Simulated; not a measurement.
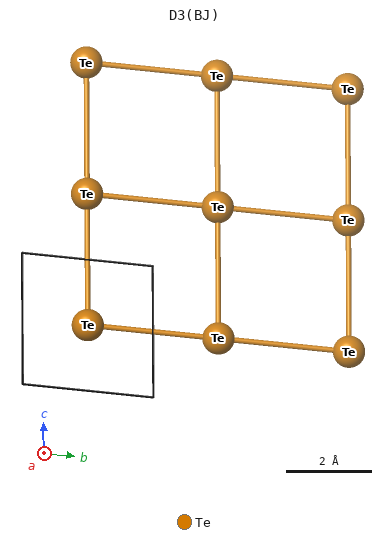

Crystalline Te (set up in R-3m), relaxed (cell and atoms) with several dispersion corrections. The picture shows the result with D3(BJ). The picture is a ball-and-stick view of the cell of the calculation, repeated 1 × 3 × 3 with one cell outlined, seen along the a axis.

Computed with an electronic-structure code: PBEsol, built-in PAW. Set-up: plane-wave cutoff 420 eV; k-point mesh 9 × 9 × 9; occupations fermi-dirac; smearing width 0.05 eV; no spin polarisation; cell and atoms relaxed; force threshold 0.01 eV/Å.

```tsv
dispersion correction	volume (Å³/atom)	a (Å)
D4	?	?
D3(BJ)	29.606	3.109
D3(BJ)-ATM	29.776	3.114
none	31.292	3.153
```

**One row is withheld. What does the calculation give there?**

With D4 the volume falls between D3(BJ)-ATM (29.776) and none (31.292). The calculation gives 30.159 Å³/atom (a = 3.126 Å). In order of volume: D3(BJ) < D3(BJ)-ATM < D4 < none; the spread is 5.7 %.

Whether another phase lies lower wasn't checked.

Timing: 4 timed runs behind this took 7.7 to 9.7 s of wall time each, on 2 threads of Arm Neoverse V2. For example: PBEsol+D3(BJ) cell relaxation, 7.7 s; PBEsol cell relaxation, 8.9 s; PBEsol+D4 cell relaxation, 8.9 s. This isn't a like-for-like benchmark. The hosts were shared, and the program was a development build.
